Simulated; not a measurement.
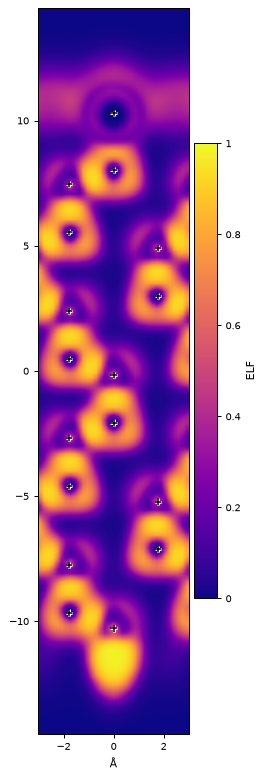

The ELF on a plane through atoms (crosses mark nuclei in the plane).

Computed with an electronic-structure code, DFT PBE, scalar-relativistic, plane waves, PAW.

Candidates:
A. InSi8C8 (slab), a = 3.09 Å, b = 3.09 Å, c = 37.35 Å, α = 90.00°, β = 90.00°, γ = 120.00°. Relaxed with some atoms or directions held in place (force components of up to 0.4 eV/Å remain); spin-polarised.
B. CdGeAs2, a = 6.05 Å, b = 6.05 Å, c = 11.48 Å, α = 90.00°, β = 90.00°, γ = 90.00°. Space group I-42d; a cell that goes back to a database of computed crystals (as listed there, or changed since), not necessarily the ambient phase.
C. SnSe (slab), a = 4.29 Å, b = 4.39 Å, c = 32.08 Å, α = 90.00°, β = 90.00°, γ = 90.00°. 

Which system is this?

Answer. Candidate A: InSi8C8 on the (110) plane of the calculation cell, a cut from vacuum to vacuum, which holds Si, C and In. Si–C (1.88 Å): the ELF peaks at about 0.95 between the atoms. In–C (2.26 Å): the ELF peaks at about 0.80 in the valence shell of C, 0.7 Å from its nucleus, and is about 0.35 at the midpoint.

Wall time of the runs: PBE cell relaxation (2 runs, 4 to 8 atoms), 45 s to 2.6 min each on 2 to 8 threads of Intel Xeon Platinum 8488C (Sapphire Rapids); PBE relaxation (17 atoms), 8.2 min on 2 threads of Intel Xeon at 2.5 GHz (Skylake/Cascade Lake). This isn't a like-for-like benchmark. The hosts were shared, and the program was a development build.
